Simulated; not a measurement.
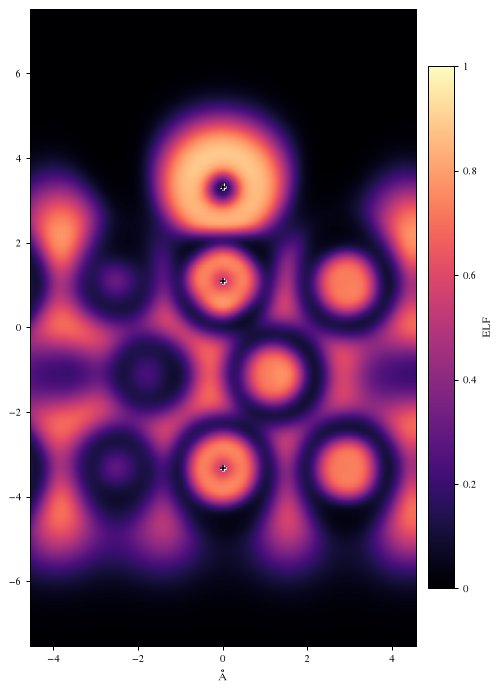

The ELF on a plane through atoms (crosses mark nuclei in the plane).

Method: DFT PBE, scalar-relativistic, plane waves, PAW.

Candidates:
A. Ti9Cl (slab), a = 2.83 Å, b = 7.93 Å, c = 19.93 Å, α = 90.00°, β = 90.00°, γ = 90.00°. A point of a scan over the structure, not its minimum; not relaxed (largest force 0.7 eV/Å); computed without spin polarisation; PAW files of the earlier set (soft_1).
B. Cu12H (slab), a = 5.13 Å, b = 5.13 Å, c = 19.03 Å, α = 90.00°, β = 90.00°, γ = 90.00°. A point of a scan over the structure, not its minimum; computed without spin polarisation; PAW files of the earlier set (soft_1).
C. Ta16F (slab), a = 6.64 Å, b = 6.64 Å, c = 20.30 Å, α = 90.00°, β = 90.00°, γ = 90.00°. A point of a scan over the structure, not its minimum; not relaxed (largest force 1.7 eV/Å); computed without spin polarisation; PAW files of the earlier set (soft_1).

Question: Which system is this?

Answer: Candidate A: Ti9Cl on the (11̄0) plane of the calculation cell, a cut from vacuum to vacuum, which holds Ti and Cl. Ti–Cl (2.23 Å): the ELF peaks at about 0.85 in the valence shell of Cl, 0.8 Å from its nucleus, and is about 0.40 at the midpoint.

Run times: 3 timed runs behind this (PBE relaxation; inputs of 10 to 17 atoms) took 35 s to 1.7 min of wall time each, on 4 threads of various Intel Xeon processors. Launch command: `dft run input.yaml --threads 4 --pin off --max-ram 12288MiB --backend cpu --events-out ev --progress --plain --runs-dir out`. The hosts were shared, and the program was a development build.
